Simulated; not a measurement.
## AlNi: geometry relaxation

System: AlNi (P4/mmm, 2 atoms in the cell).
Method: DFT r2SCAN, scalar-relativistic, plane waves, PAW, no spin polarisation.

The structure derives from a Materials Project entry. It belongs to a series of runs on one base structure; here: uniaxial strain along c, a, b and atoms relaxed: -2.0 %. Figures and captions count atoms from 1; the log counts them from 0 in places.

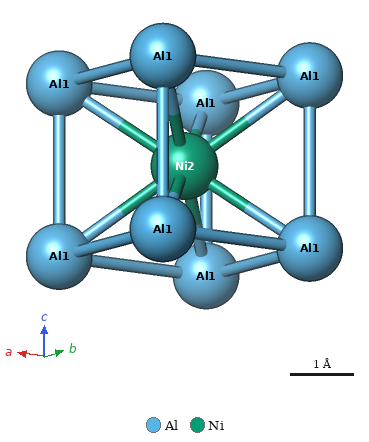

The starting structure (ball-and-stick view of the cell of the calculation, seen at an oblique angle; atoms are numbered from 1 in the order of the input). Near neighbours in the crystal (not all of them lie inside the picture): Al has 6 Al at 2.81 to 2.87 Å and 8 Ni at 2.47 Å; Ni has 8 Al at 2.47 Å and 6 Ni at 2.81 to 2.87 Å.

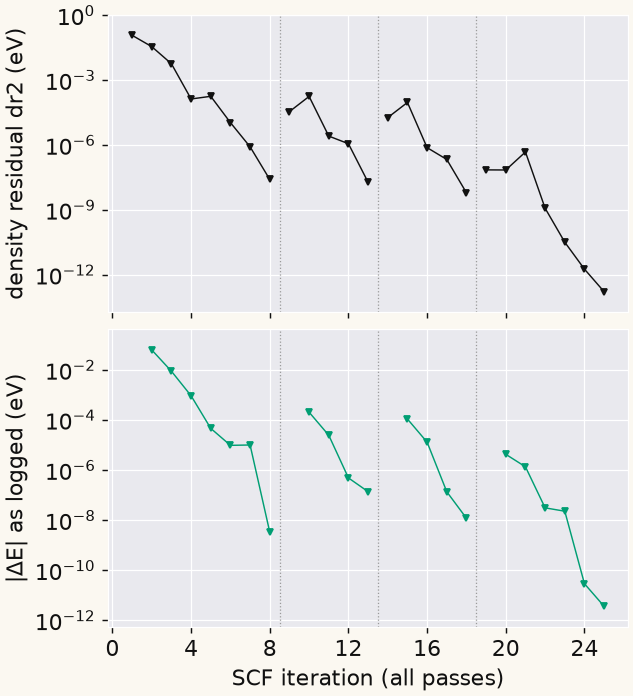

Convergence of the self-consistent field: density residual dr2 and size of the energy change against the SCF iteration. The dotted lines part the SCF passes of the relaxation: geometry steps, rejected trials and re-solves on a re-selected basis. The passes take 8, 5, 5 and 7 iterations.

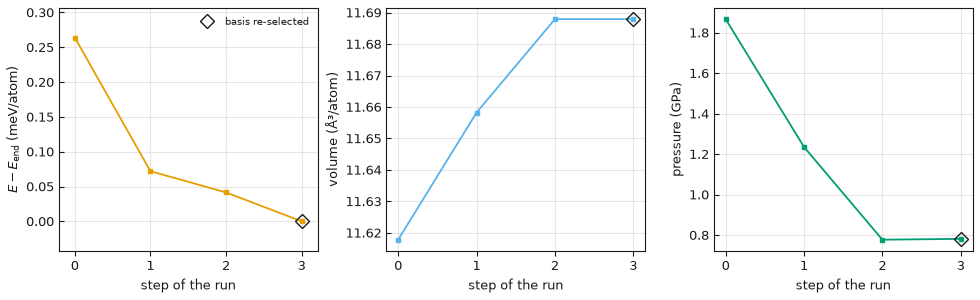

Progress of the relaxation, step by step (the first geometry is step 0 here and step 1 in the log). The atoms keep their places relative to the cell (all moves are under 0.005 Å). After 2 geometry steps the energy has fallen by 0.2 meV per atom. All forces vanish by symmetry, so only the cell relaxes. Pressure: 1.87 GPa at the start and 0.78 GPa at the end. A last SCF at the same geometry on a re-selected plane-wave basis shifts the energy by next to nothing (0.0 meV per atom).

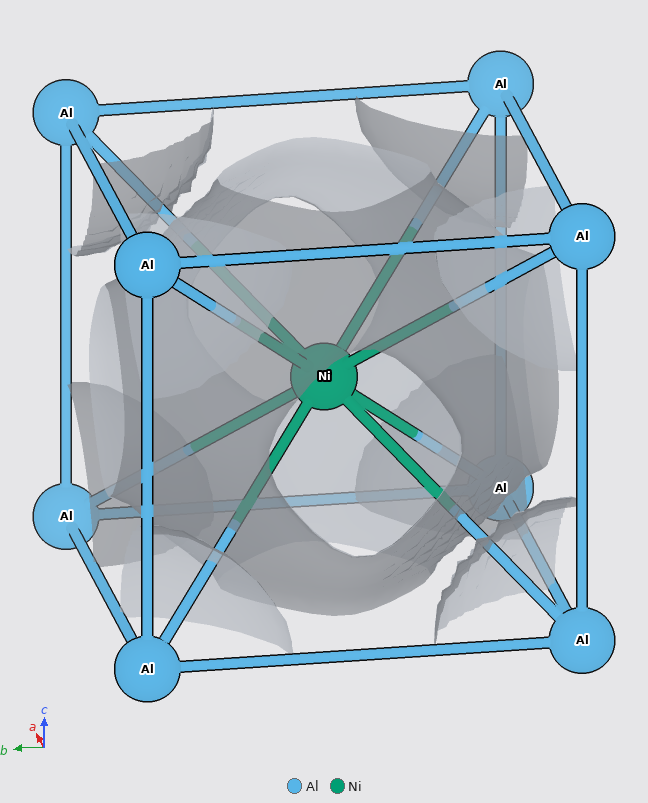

Isosurface of the ELF at 0.45 (grey), seen at an oblique angle. Core shells and regions of very low density are left out. Sticks mark near contacts. The outline is the cell set on symmetry axes. The ELF exceeds this value in one network that runs through the whole crystal, counted in one cell of 2 atoms. Profiles from the grid: Al–Ni (2.48 Å): the ELF is about 0.40 at the midpoint (nearly free electrons, as in a simple metal). Al–Al (2.81 Å): the ELF is about 0.55 at the midpoint, which marks nearly free electrons, as in a simple metal. The fields are those of the smooth PAW valence density.

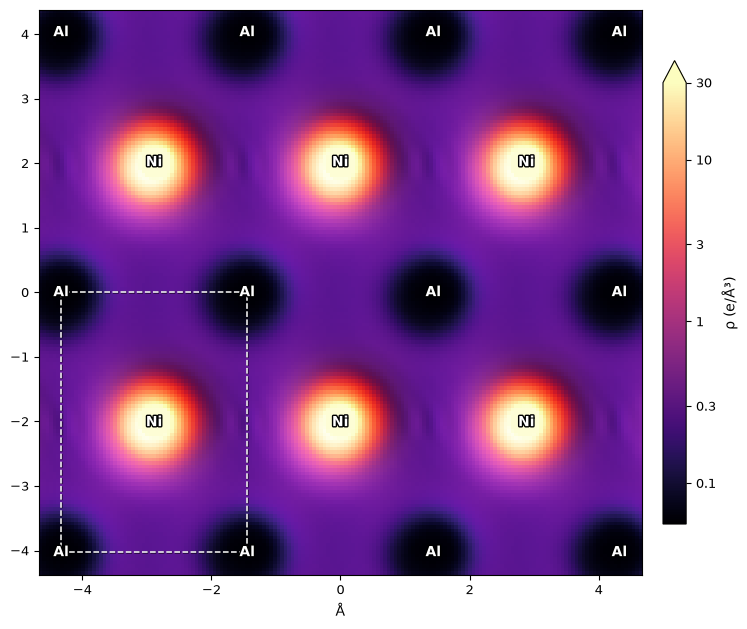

Valence electron density on the (011̄) plane of the conventional cell. Al–Ni (2.48 Å): ρ is about 0.31 e/Å³ halfway. Ni–Ni (2.88 Å): ρ at the midpoint is about 0.22 e/Å³. Al–Al (2.88 Å): ρ at the midpoint is about 0.22 e/Å³. Away from the nuclei the density in this plane falls to 0.22 e/Å³ at its lowest.

The input that produced these results follows, with the program's output.

### Input file
```yaml
crystal:
  lattice:
    - [2.8742318617, 0.0, 0.0]
    - [0.0, 2.8742318617, 0.0]
    - [0.0, 0.0, 2.812616997]
  atoms:
    - { symbol: Al, position: [0.0, 0.0, 0.0] }
    - { symbol: Ni, position: [0.5, 0.5, 0.5] }
basis:
  ecutwfc: 500
kpoints:
  mp_grid: { grid: [18, 18, 18] }
hamiltonian:
  xc: r2scan
scf:
  occupations: { method: gaussian, width: 0.1 }
output:
  forces: true
  stress: true
  eigenvalues: true
  write_density: true
  write_potential: true
  elf: true
  volumetric_format: npy
relax:
  adjacent_minimum: "off"
  f_tol: 0.008
  max_steps: 40
  cell: { stress_tol: 0.015, fix: [c, angles] }
```

Launch command:
```bash
dft run input.yaml --threads 1 --pin off --max-ram 2560MiB --backend cpu --events-out ev --progress --plain --runs-dir out
```

### Output
```
Engine: dft, x86_64-unknown-linux-gnu
Pseudopotentials: kind: paw
Pseudopotential: Al, paw, valence charge 3, recommended cutoff 500 eV (meta_gga), Al.paw
Pseudopotential: Ni, paw, valence charge 18, recommended cutoff 500 eV (meta_gga), Ni.paw
Functional definition: r2SCAN
  parameter k0 = 0.174
  parameter k1 = 0.065
  parameter a1 = 4.9479
  exchange = r2scan_x(k0 = k0, k1 = k1, a1 = a1)
  correlation = r2scan_c
Crystal: 2 atoms, lattice volume = 23.236 Å³
Basis set: ecut = 500 eV, 611 PW (Γ), exchange–correlation on 96×96×96 points (64 copies of the dense FFT grid, shifted against one another)
Bands: 15, of which v1, the nominal top of the filled ones, is band 11 counted from 1 (10 counted from 0)
Symmetry: 16 space group operations
Space group: P4/mmm (ITA 123), of the structure as read, at distance tolerance 2.9e-5 Å
k-points: 550 of 5832
Non-local potential: Al, projectors of the file, l = 0: 2, l = 1: 2, l = 2: 1
Non-local potential: Ni, projectors of the file, l = 0: 3, l = 1: 2, l = 2: 3, l = 3: 1
PAW form: soft (Blöchl's): semilocal exchange-correlation on the pseudo side does not see the compensation charge
PAW frozen core: Al, regenerated for the run's functional (the file was generated under x = pbe(κ = 0.804, μ = 0.2195149727645171), c = pbe(β = 0.06672455060314922))
PAW frozen core: Ni, regenerated for the run's functional (the file was generated under x = pbe(κ = 0.804, μ = 0.2195149727645171), c = pbe(β = 0.06672455060314922))
PAW one-centre angular grid: Al, 302 points (default); XC on 160 Gauss nodes
PAW one-centre angular grid: Ni, 590 points (default); XC on 160 Gauss nodes
Initial density: superposition of atomic densities (neutral atoms: chi_scale 0, normalization atom), corrected by the library's trained network
Initial wavefunctions: pseudopotential atomic-orbital guess
Functional: x = r2scan, c = r2scan; τ floored in thin density (d = 2e-4 eV/Å³)
SCF iter   1: F=—  HF=-6386.998961 eV  |F-HF|=—  |Δ(HF+E_count)|=         —  Δρ=2.58e-2  dr2=1.19e-1  dr2_τ=6.04e-2  ethr=1.77e-3  ⟨swp⟩=4.8  Hψ=37882  notcnv=0
preconditioner: auto → none  [metal: Δε(μ)=0.010 eV  Ē_g=10.546 eV  σ=0.100 eV  W_gap=0.05  n_scr=6 (ndim 8)  ℏωp=27.8 eV  f_vac=0.000  D(μ)=0.65/eV (n_scr^D=6)  sad-step TF]
SCF iter   2: F=—  HF=-6387.062267 eV  |F-HF|=—  |Δ(HF+E_count)|=   6.33e-2  Δρ=1.78e-2  dr2=3.56e-2  dr2_τ=7.22e-4  ethr=5.67e-4  ⟨swp⟩=3.1  Hψ=20302  notcnv=0  defer=189
SCF iter   3: F=—  HF=-6387.053347 eV  |F-HF|=—  |Δ(HF+E_count)|=   8.92e-3  Δρ=5.62e-3  dr2=5.74e-3  dr2_τ=2.22e-5  ethr=1.69e-4  ⟨swp⟩=2.2  Hψ=13630  notcnv=0  defer=189
SCF iter   4: F=—  HF=-6387.052414 eV  |F-HF|=—  |Δ(HF+E_count)|=   9.33e-4  Δρ=1.19e-3  dr2=1.35e-4  dr2_τ=4.54e-6  ethr=2.73e-5  ⟨swp⟩=1.2  Hψ=8671  notcnv=0  defer=189
SCF iter   5: F=—  HF=-6387.052460 eV  |F-HF|=—  |Δ(HF+E_count)|=   4.65e-5  Δρ=1.10e-3  dr2=1.79e-4  dr2_τ=9.18e-7  ethr=6.42e-7  ⟨swp⟩=2.1  Hψ=11943  notcnv=0  defer=189
SCF iter   6: F=—  HF=-6387.052451 eV  |F-HF|=—  |Δ(HF+E_count)|=   9.78e-6  Δρ=2.97e-4  dr2=1.09e-5  dr2_τ=6.70e-8  ethr=6.42e-7  ⟨swp⟩=2.0  Hψ=10621  notcnv=0  defer=189
SCF iter   7: F=—  HF=-6387.052441 eV  |F-HF|=—  |Δ(HF+E_count)|=   1.01e-5  Δρ=8.41e-5  dr2=8.26e-7  dr2_τ=1.37e-8  ethr=5.21e-8  ⟨swp⟩=1.3  Hψ=8650  notcnv=0  defer=189
SCF iter   8: F=-6387.052441 eV  HF=-6387.052441 eV  |F-HF|=1.42e-8  |Δ(HF+E_count)|=   3.35e-9  Δρ=1.45e-5  dr2=2.56e-8  dr2_τ=5.72e-10  ethr=4.76e-10  ⟨swp⟩=8.3  Hψ=51747  notcnv=0
SCF 1 converged in 8 iterations: F = -6387.052441 eV  dr2 = 2.56e-8
  greatest PAW one-centre occupation: 1.001 electrons in one spin orbital (limit 2), on the Ni atom at site 1 (counted from 0), in its partial waves of l = 1
relax step   1: F+E_penalty+E_count = -6387.05244053 eV  Δ(F+E_penalty+E_count) = +0.000e0 eV  max|allowed force component| = 2.233e-29 eV/Å  Δτ_max = 0.0000 Å  P = +1.867 GPa  Ω = 23.236 Å³  fix = [c, alpha, beta, gamma]  reactions: c +3.200 GPa  (8 SCF iters, dr2 threshold 1.00e-7 eV, accepted)
Crystal: 2 atoms, lattice volume = 23.316 Å³
Initial density: handed on by an earlier stage of this run
Initial wavefunctions: those handed on with the density
iter 1 solved again at ethr=1.46e-7 eV; its pass at ethr=3.10e-3 eV (dr2=3.07e-5 eV) is discarded
SCF iter   1: F=—  HF=-6387.052644 eV  |F-HF|=—  |Δ(HF+E_count)|=         —  Δρ=5.34e-4  dr2=3.51e-5  dr2_τ=1.35e-4  ethr=1.46e-7  ⟨swp⟩=2.0  Hψ=47649  notcnv=0
preconditioner: auto → none  [metal: Δε(μ)=0.014 eV  Ē_g=10.387 eV  σ=0.100 eV  W_gap=0.08  n_scr=6 (ndim 8)  ℏωp=27.7 eV  f_vac=0.000  D(μ)=0.71/eV (n_scr^D=6)]
SCF iter   2: F=—  HF=-6387.052850 eV  |F-HF|=—  |Δ(HF+E_count)|=   2.06e-4  Δρ=1.09e-3  dr2=1.77e-4  dr2_τ=4.17e-7  ethr=1.46e-7  ⟨swp⟩=2.0  Hψ=14064  notcnv=0  recentre
SCF iter   3: F=—  HF=-6387.052825 eV  |F-HF|=—  |Δ(HF+E_count)|=   2.47e-5  Δρ=1.48e-4  dr2=2.59e-6  dr2_τ=1.48e-7  ethr=1.46e-7  ⟨swp⟩=2.9  Hψ=14017  notcnv=0
SCF iter   4: F=—  HF=-6387.052825 eV  |F-HF|=—  |Δ(HF+E_count)|=   4.89e-7  Δρ=9.54e-5  dr2=1.15e-6  dr2_τ=2.62e-8  ethr=1.23e-8  ⟨swp⟩=1.0  Hψ=8250  notcnv=0
SCF iter   5: F=-6387.052825 eV  HF=-6387.052825 eV  |F-HF|=9.07e-9  |Δ(HF+E_count)|=   1.38e-7  Δρ=1.33e-5  dr2=1.89e-8  dr2_τ=3.43e-10  ethr=9.52e-10  ⟨swp⟩=6.7  Hψ=49633  notcnv=0
SCF 2 converged in 5 iterations: F = -6387.052825 eV  dr2 = 1.89e-8
relax step   2: F+E_penalty+E_count = -6387.05282454 eV  Δ(F+E_penalty+E_count) = -3.840e-4 eV  max|allowed force component| = 2.850e-29 eV/Å  Δτ_max = 0.0000 Å  P = +1.235 GPa  Ω = 23.316 Å³  energy of the carried Pulay correction = -4.576e-5 eV  fix = [c, alpha, beta, gamma]  reactions: c +2.690 GPa  (5 SCF iters, dr2 threshold 2.00e-7 eV, accepted)
Crystal: 2 atoms, lattice volume = 23.376 Å³
iter 1 solved again at ethr=7.93e-8 eV; its pass at ethr=3.10e-3 eV (dr2=1.67e-5 eV) is discarded
SCF iter   1: F=—  HF=-6387.052789 eV  |F-HF|=—  |Δ(HF+E_count)|=         —  Δρ=3.89e-4  dr2=1.86e-5  dr2_τ=7.26e-5  ethr=7.93e-8  ⟨swp⟩=2.0  Hψ=47593  notcnv=0
preconditioner: auto → none  [metal: Δε(μ)=0.013 eV  Ē_g=10.366 eV  σ=0.100 eV  W_gap=0.08  n_scr=6 (ndim 8)  ℏωp=27.7 eV  f_vac=0.000  D(μ)=0.72/eV (n_scr^D=6)]
SCF iter   2: F=—  HF=-6387.052899 eV  |F-HF|=—  |Δ(HF+E_count)|=   1.10e-4  Δρ=7.87e-4  dr2=9.31e-5  dr2_τ=2.20e-7  ethr=7.93e-8  ⟨swp⟩=2.0  Hψ=14063  notcnv=0  recentre
SCF iter   3: F=—  HF=-6387.052886 eV  |F-HF|=—  |Δ(HF+E_count)|=   1.31e-5  Δρ=8.35e-5  dr2=7.57e-7  dr2_τ=4.92e-8  ethr=7.93e-8  ⟨swp⟩=2.8  Hψ=13845  notcnv=0
SCF iter   4: F=—  HF=-6387.052886 eV  |F-HF|=—  |Δ(HF+E_count)|=   1.37e-7  Δρ=4.27e-5  dr2=2.15e-7  dr2_τ=9.64e-9  ethr=9.52e-10  ⟨swp⟩=8.9  Hψ=56967  notcnv=0
SCF iter   5: F=-6387.052886 eV  HF=-6387.052886 eV  |F-HF|=2.79e-9  |Δ(HF+E_count)|=   1.20e-8  Δρ=6.92e-6  dr2=6.18e-9  dr2_τ=7.89e-11  ethr=9.52e-10  ⟨swp⟩=7.8  Hψ=46733  notcnv=0
SCF 3 converged in 5 iterations: F = -6387.052886 eV  dr2 = 6.18e-9
relax step   3: F+E_penalty+E_count = -6387.05288588 eV  Δ(F+E_penalty+E_count) = -6.134e-5 eV  max|allowed force component| = 1.578e-30 eV/Å  Δτ_max = 0.0000 Å  P = +0.777 GPa  Ω = 23.376 Å³  energy of the carried Pulay correction = -7.933e-5 eV  fix = [c, alpha, beta, gamma]  reactions: c +2.322 GPa  (5 SCF iters, dr2 threshold 2.00e-7 eV, accepted)
Initial wavefunctions: pseudopotential atomic-orbital guess (no wavefunctions were taken with the density)
iter 1 solved again at ethr=5.93e-9 eV; its pass at ethr=3.10e-3 eV (dr2=1.24e-6 eV) is discarded
SCF iter   1: F=—  HF=-6387.052963 eV  |F-HF|=—  |Δ(HF+E_count)|=         —  Δρ=1.15e-4  dr2=7.09e-8  dr2_τ=2.10e-8  ethr=5.93e-9  ⟨swp⟩=4.0  Hψ=64403  notcnv=0
SCF iter   2: F=—  HF=-6387.052967 eV  |F-HF|=—  |Δ(HF+E_count)|=   4.29e-6  Δρ=6.07e-5  dr2=7.01e-8  dr2_τ=1.21e-7  ethr=3.37e-10  ⟨swp⟩=2.0  Hψ=12713  notcnv=0
SCF iter   3: F=—  HF=-6387.052969 eV  |F-HF|=—  |Δ(HF+E_count)|=   1.36e-6  Δρ=5.70e-5  dr2=4.77e-7  dr2_τ=1.15e-8  ethr=3.34e-10  ⟨swp⟩=2.8  Hψ=14166  notcnv=0  recentre
SCF iter   4: F=—  HF=-6387.052969 eV  |F-HF|=—  |Δ(HF+E_count)|=   3.12e-8  Δρ=7.59e-6  dr2=1.19e-9  dr2_τ=1.80e-9  ethr=3.34e-10  ⟨swp⟩=2.8  Hψ=13823  notcnv=0
SCF iter   5: F=—  HF=-6387.052969 eV  |F-HF|=—  |Δ(HF+E_count)|=   2.29e-8  Δρ=5.21e-7  dr2=3.20e-11  dr2_τ=2.74e-12  ethr=5.65e-12  ⟨swp⟩=2.1  Hψ=12737  notcnv=0
SCF iter   6: F=—  HF=-6387.052969 eV  |F-HF|=—  |Δ(HF+E_count)|=  2.91e-11  Δρ=1.27e-7  dr2=1.82e-12  dr2_τ=1.90e-13  ethr=1.00e-12  ⟨swp⟩=4.9  Hψ=37365  notcnv=0
SCF iter   7: F=-6387.052969 eV  HF=-6387.052969 eV  |F-HF|=4.55e-12  |Δ(HF+E_count)|=  3.64e-12  Δρ=3.51e-8  dr2=1.64e-13  dr2_τ=6.50e-15  ethr=1.00e-12  ⟨swp⟩=4.3  Hψ=27992  notcnv=0
SCF 4 converged in 7 iterations: F = -6387.052969 eV  dr2 = 1.64e-13
relax step   4: F+E_penalty+E_count = -6387.05296871 eV  Δ(F+E_penalty+E_count) = -8.283e-5 eV  max|allowed force component| = 1.134e-29 eV/Å  Δτ_max = 0.0000 Å  P = +0.781 GPa  Ω = 23.376 Å³  fix = [c, alpha, beta, gamma]  reactions: c +2.325 GPa  stress off target by 9.65e-3 GPa on what of the cell is left free  SCF on the basis re-selected at this cell (its energy is not comparable with the rows above)  (7 SCF iters)
basis re-selected at this cell: Δ(F+E_penalty+E_count) = -8.283e-5 eV, ΔP = +0.004 GPa vs the last step (what re-selecting the basis moved, of the pressure what is left beyond the Pulay correction that the steps carried, after the strain that the cell walked since its last selection, with what the two solves' SCF thresholds leave and, on support functions, any second-order correction that the steps lacked; it is no measure of the basis error at this ecutwfc). This SCF's stress stands 9.65e-3 GPa from its target on what of the cell is left free (relax.cell.stress_tol is 1.50e-2 GPa) and its largest allowed force component is 1.13e-29 eV/Å (relax.f_tol is 8.00e-3 eV/Å): within both
SCF converged after 7 iterations
Free energy (F): -6387.052969 eV
Harris-Foulkes:  -6387.052969 eV  (|F-HF|=4.55e-12)
Internal energy: -6387.049387 eV  (E = F + TS)
E sigma→0 (E₀):  -6387.051178 eV
Entropy (-TS):   -0.003581 eV (-1.791 meV/atom)
Fermi energy:    14.245541 eV
--- Per-component energies (eV) ---
  E_band       = -354.481436
  E_kinetic    = 311.833375
  E_local      = -4424.167568  (includes V_loc(G=0)·N_el)
  E_nonlocal   = 652.138429
  E_hartree    = 1908.716167
  E_xc         = -117.449349
  E_vxc        = -151.481665  (∫ρ·V_xc dr)
  E_paw        = -2120.902862  (= ΣΔE_a)
  E_vpaw       = -570.683179  (= ΣTr[D̂ρ^β])
  E_aug_tail   = 0.000233  (compensation charges beyond the density's cutoff)
  E_vtau       = 10.446641  (kinetic-family band-sum trace: ∫τ·v_τ [+ j·A + Jᵃ·Aᵃ] dr)
  E_ewald      = -2596.857635
  E_core_change = -0.360177  (= ΣΔE_core)
  E_smearing   = -0.003581  (= −TS)
  E_closure    = -0.000000  (closes the sum)
  Σ components = -6387.052969   (vs F -6387.052969, Δ=0.00e0)
--- Forces (eV/Å), atoms counted from 1 ---
  atom   1  Al     0.00000000    -0.00000000     0.00000000
  atom   2  Ni    -0.00000000    -0.00000000     0.00000000
  max |Σ_I F_I| component: 2.15e-29 eV/Å
--- Stress (GPa, compression-positive) ---
        0.009649       0.000000       0.000000
        0.000000       0.009649       0.000000
        0.000000       0.000000       2.324873
  P = ⅓ Tr σ = 0.7814 GPa (7.814 kbar)
--- Band table (eV; the first three rows and the last of 550) ---
  k-point 0: bands = ["-92.7636", "-51.6889", "-51.6889", "-51.6826", "2.3172", "10.7560", "10.7884", "12.5577", "12.6205", "12.6205", "19.8834", "19.8834", "20.8503", "22.5882", "22.7881"]
  k-point 1: bands = ["-92.7636", "-51.6888", "-51.6888", "-51.6836", "2.3801", "10.7723", "10.7872", "12.5610", "12.5905", "12.5905", "19.9672", "19.9672", "20.0014", "22.5941", "23.5438"]
  k-point 2: bands = ["-92.7634", "-51.6886", "-51.6886", "-51.6865", "2.5682", "10.7748", "10.8197", "12.5064", "12.5064", "12.5704", "18.6078", "20.2131", "20.2131", "22.6117", "24.6495"]
  k-point 549: bands = ["-92.7585", "-51.7107", "-51.7082", "-51.7082", "9.8132", "9.8132", "9.8263", "13.1869", "13.2635", "16.2018", "16.2018", "16.2588", "18.8101", "18.8940", "19.0759"]
--- Relaxed structure (3 steps of the walk, 3 accepted, 1 SCFs on fresh bases) ---
  F+E_penalty+E_count = -6387.05296871 eV   max|allowed force component| = 1.134e-29 eV/Å   (the final SCF, on the basis selected at the relaxed cell)
  cell:  # Å, volume = 23.3758 Å³
    - [2.882890731437301, -3.995897384806114e-98, 0.0]
    - [-3.995897384806114e-98, 2.882890731437301, 0.0]
    - [0.0, 0.0, 2.812616997]
  atoms:
    - { symbol: Al, position: [-3.8088939164645244e-47, -7.617787832929049e-48, 0.0] }
    - { symbol: Ni, position: [0.5, 0.5, 0.49999999999999994] }
```

### Trajectory as extended XYZ (Å, eV, eV/Å), 4 frames, from step=1 to step=4
```
2
Lattice="2.8742 0.0000 0.0000 0.0000 2.8742 0.0000 0.0000 0.0000 2.8126" Properties=species:S:1:pos:R:3:forces:R:3 step=1 energy=-6387.05244 pressure_GPa=1.87
Al    0.0000    0.0000    0.0000    0.0000   0.0000   0.0000
Ni    1.4371    1.4371    1.4063    0.0000   0.0000   0.0000
2
Lattice="2.8792 0.0000 0.0000 0.0000 2.8792 0.0000 0.0000 0.0000 2.8126" Properties=species:S:1:pos:R:3:forces:R:3 step=2 energy=-6387.05282 pressure_GPa=1.24
Al    0.0000    0.0000    0.0000    0.0000   0.0000   0.0000
Ni    1.4396    1.4396    1.4063    0.0000   0.0000   0.0000
2
Lattice="2.8829 0.0000 0.0000 0.0000 2.8829 0.0000 0.0000 0.0000 2.8126" Properties=species:S:1:pos:R:3:forces:R:3 step=3 energy=-6387.05289 pressure_GPa=0.78
Al    0.0000    0.0000    0.0000    0.0000   0.0000   0.0000
Ni    1.4414    1.4414    1.4063    0.0000   0.0000   0.0000
2
Lattice="2.8829 0.0000 0.0000 0.0000 2.8829 0.0000 0.0000 0.0000 2.8126" Properties=species:S:1:pos:R:3:forces:R:3 step=4 energy=-6387.05297 pressure_GPa=0.78
Al    0.0000    0.0000    0.0000    0.0000   0.0000   0.0000
Ni    1.4414    1.4414    1.4063    0.0000   0.0000   0.0000
```

### Key numbers

| quantity | value |
| --- | --- |
| outcome | converged |
| space group (tolerance 0.01 Å) | P4/mmm (123) |
| electrons treated | 21 |
| free energy | −6387.0530 eV |
| Fermi energy | 14.246 eV |
| gap on the k-point mesh | none (metallic) |
| pressure | 0.78 GPa |
| final volume | 23.38 Å³ |
| largest force (length of the vector) at the end | under 0.001 eV/Å |
| final cell | a = 2.883 Å, b = 2.883 Å, c = 2.813 Å, α = 90.00°, β = 90.00°, γ = 90.00° |
| hardware | 1 thread of Intel Xeon @ 2.50GHz (Skylake/Cascade Lake), 189 GiB of memory available, shared host |
| wall time | 4.4 min |
| peak memory | 0.61 GiB |

The run has no spin polarisation, so a magnetic state may lie lower.
